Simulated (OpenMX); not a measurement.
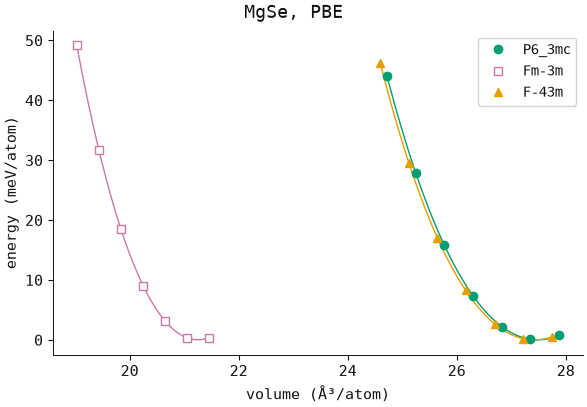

The plot gives the computed energy against volume, with one curve for each structure, for MgSe. Each energy curve has its own zero, so the curves don't rank the structures.

Method: DFT in numerical atomic orbitals with pseudopotentials, no spin polarisation; energies at scaled volumes of the given cell, shape and fractions fixed, counted from the fit's minimum, third-order Birch-Murnaghan fit (OpenMX 3.8.5). Level: PBE.

```
       setting                value
   occupations          Fermi–Dirac
smearing width              0.05 eV
    potentials  OpenMX 2013 PBE set
```

Settings that differ: P6_3mc: k mesh 7×7×5; Fm-3m: k mesh 9×9×9; F-43m: k mesh 9×9×9.

Question: Order the curves by fitted equilibrium volume, smallest first.

Answer: Fm-3m 21.252, F-43m 27.426, P6_3mc 27.487 Å³/atom.

Note: the atomic fractions, and in a volume scan the shape, are frozen while scaling, which makes layered, chain and framework solids too stiff.

Cost: 21 of the runs behind this (PBE single point; inputs of 2 to 4 atoms) needed 75 s to 2 min of wall time each (median 91 s), on one thread of Arm Neoverse N1 or Intel Xeon Platinum 8488C (Sapphire Rapids). Launch command: `openmx MgSe.dat -nt 1 > MgSe.std`. The hosts were shared with other jobs, which can slow a run.
